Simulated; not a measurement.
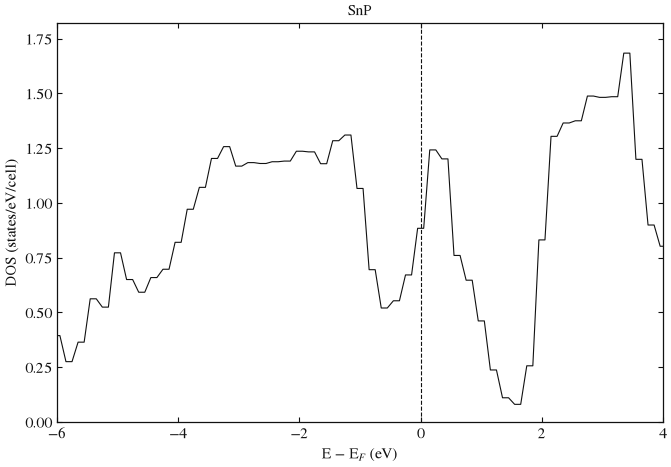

Density of states. Energies are counted from the Fermi level.

System: rocksalt SnP, space group Fm-3m, 2 atoms in the primitive cell.

```
Sn P
1.0
     0.00000    2.77934    2.77934
     2.77934    0.00000    2.77934
     2.77934    2.77934    0.00000
Sn P
1 1
Direct
  0.50000 0.50000 0.50000
  0.00000 0.00000 0.00000
```

Computed with an electronic-structure code: Slater exchange only, all-electron LAPW, no spin polarisation, no spin-orbit coupling, 8×8×8 k mesh in the self-consistent step, Fermi-Dirac smearing of 0.15 eV.

**What is the density of states at the Fermi level?**

It is a metal. The density of states at the Fermi level is about 0.98 per eV and cell (mean within 0.25 eV), or 0.49 per atom.

The density of states comes from the program's own step for it, whose mesh and broadening can differ from those of the self-consistent step. Spin-orbit coupling is left out, which matters for Sn. The cell comes from a database of computed structures, and whether it is the stable form of this composition wasn't checked.

Timing: the run behind this (2 atoms in its input) took 2.5 s (wall time) on one thread of AMD EPYC 9R45 (Zen 5), with a peak memory of 0.31 GiB. The host was shared, so the time is rough. The program was a development build.
